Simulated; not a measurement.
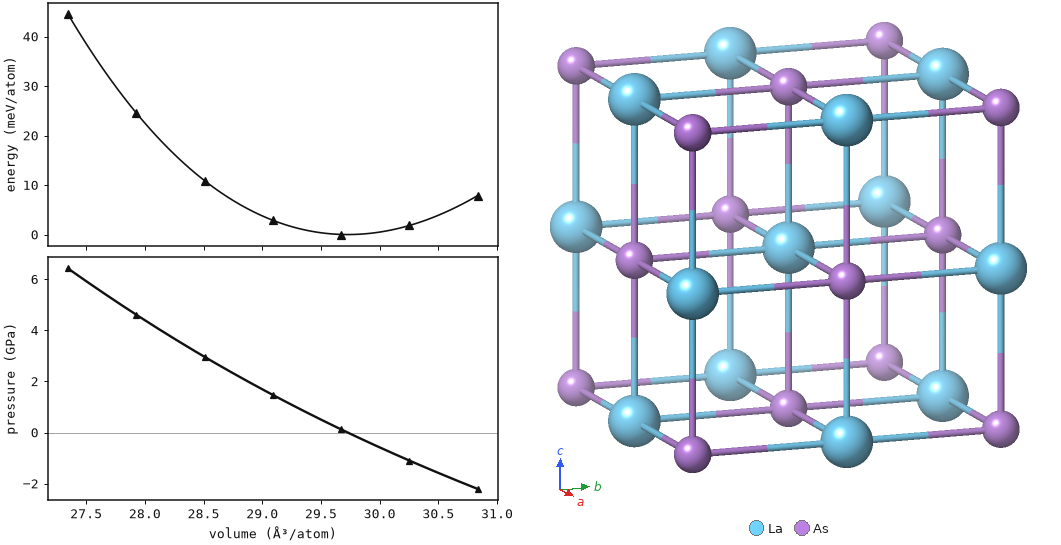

Computed with an electronic-structure code: all-electron LAPW DFT, no spin polarisation; energies at scaled volumes of the given cell, shape and fractions fixed, counted from the fit's minimum, third-order Birch-Murnaghan fit. Level: PBE.

```json
{"setting": "k mesh", "value": "8×8×8"}
{"setting": "occupations", "value": "Fermi–Dirac"}
{"setting": "smearing width", "value": "0.05 eV"}
{"setting": "potentials", "value": "all electron LAPW, scalar relativistic"}
{"setting": "program settings", "value": "basis error eV/atom 0.0005"}
```

Cell as given: a = 4.349 Å, b = 4.349 Å, c = 4.349 Å, α = 60.00°, β = 60.00°, γ = 60.00°; 2 atoms.

**Figure.** Energy and pressure against volume for LaAs, space group Fm-3m (No. 225). The conventional cell is drawn beside the plot.

A third-order Birch–Murnaghan fit gives V0 = 29.73 Å³/atom, B0 = 65 GPa and B′ = 4.0. The energy is 44.54 meV/atom at volume 27.34 Å³/atom and 7.88 meV/atom at 30.84 Å³/atom; the lowest computed point is at volume 29.67 Å³/atom (0.02 meV/atom), in a single well. The pressure falls from 6.42 GPa at volume 27.34 Å³/atom to −2.21 GPa at 30.84 Å³/atom, and changes sign near 29.73 Å³/atom.

Cost: the PBE equation of state behind this (2 atoms in its input) needed 36 s of wall time on 2 threads of Intel Xeon Platinum 8488C (Sapphire Rapids). The host was shared with other jobs. The program was a development build.
